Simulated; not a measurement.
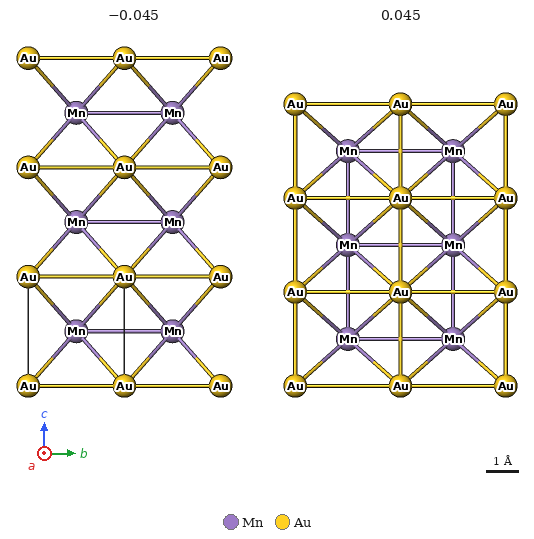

Crystalline MnAu (set up in Pm-3m), under biaxial strain in the a–b plane (c relaxed, atoms fixed by symmetry), with energies (extrapolated to zero smearing) counted from the relaxed crystal, which is the row at zero. The picture shows the first and the last member. A ball-and-stick model of the cell of the calculation, repeated 1 × 2 × 3 with one cell outlined, seen along the a axis.

Computed with an electronic-structure code: DFT PBE, scalar-relativistic, plane waves, PAW. Settings: plane-wave cutoff 420 eV; k-point mesh 14 × 14 × 14; occupations gaussian; smearing width 0.1 eV; collinear spin; force threshold 0.008 eV/Å.

```csv
strain,energy (meV/atom),a (Å),c (Å)
−0.045,9.20,3.071,3.488
−0.03,4.58,3.120,3.399
−0.015,1.94,3.168,3.301
0.0,0.00,3.216,3.216
0.015,2.12,3.264,3.147
0.03,?,?,?
0.045,13.43,3.361,2.998
```

### Estimate the missing row from the others, and compare with the calculation.

A parabola through three neighbouring rows (0.0, 0.015, 0.045) gives, with Lagrange weights, (−0.3333)(0.00) + (1.0000)(2.12) + (0.3333)(13.43) = 6.60 meV/atom. The calculation gives 7.24 meV/atom (a = 3.312 Å, c = 3.067 Å). The estimate is 0.64 meV/atom too low. From the first member to the last: Au–Au 3.488 → 2.998 Å, Mn–Mn 3.488 → 2.998 Å, Au–Au 3.071 → 3.361 Å.

The whole series:

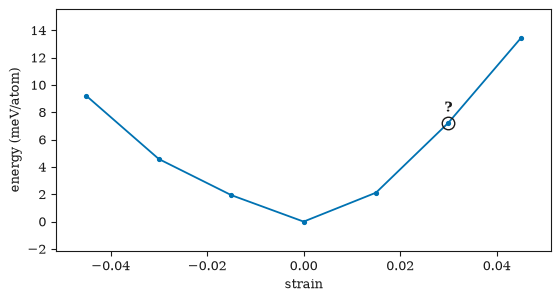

The cells carry a magnetic moment (4.0 to 4.1 μB per cell, summed over the sites, first to last member); only the order that this cell allows was tried.

Wall time of the runs with 2 atoms in the input, where recorded: PBE single point, 18 s; PBE cell relaxation (6 runs), 48 to 79 s each. They ran on one thread (processor not recorded). Launch command: `dft run input.yaml --threads 1 --pin off --max-ram 1331MiB --backend cpu --events-out ev --progress --plain --runs-dir out`. The times give a sense of scale, and aren't a controlled comparison. The program was a development build.
